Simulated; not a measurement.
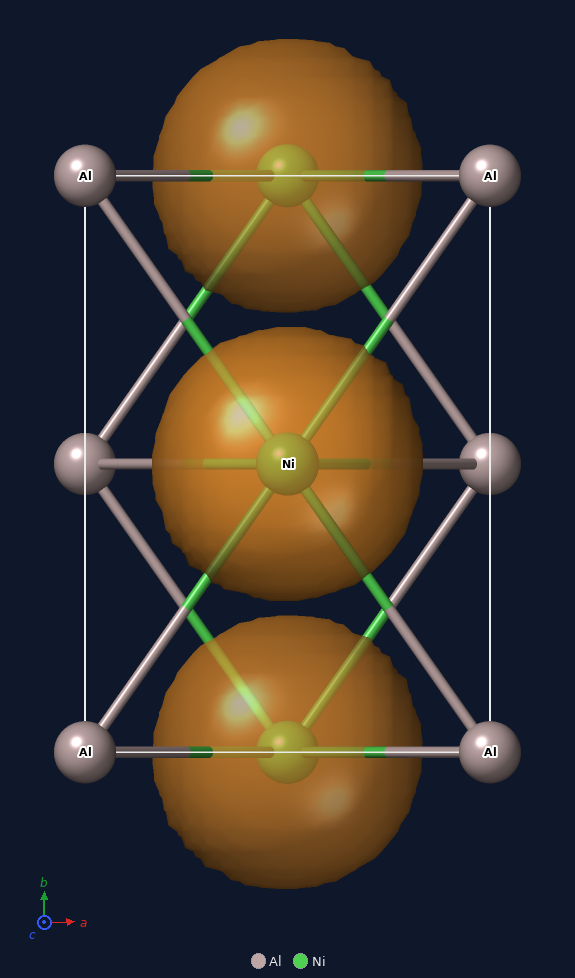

AlNi. Isosurface of the valence charge density (pseudo) at 0.5 e/Å³ (orange), seen along the c axis. Sticks mark near contacts.

Space group P4/mmm; a cell that goes back to a database of computed crystals (as listed there, or changed since), not necessarily the ambient phase; computed without spin polarisation.

Method: DFT r2SCAN, scalar-relativistic, plane waves, PAW.

Core electrons are frozen (PAW), and the valence fields are smoothed inside the atomic spheres.

Q: What does this surface tell about the bonding?

A: At this value the density breaks into separate islands; it holds about 75 % of the electrons treated as valence (semicore included). It bridges none of the near contacts. It is pinched off along the sampled Al–Ni (2.48 Å) contacts. On the grid the lowest density along these lines, outside the cores, is 0.25 e/Å³ (Al–Ni, 2.48 Å).

Timing: the r2SCAN cell relaxation behind this (4 atoms in its input) needed 3.3 min of wall time on 2 threads of Intel Xeon at 2.7 GHz, with a peak memory of 0.87 GiB. The host was shared, and the program was a development build.
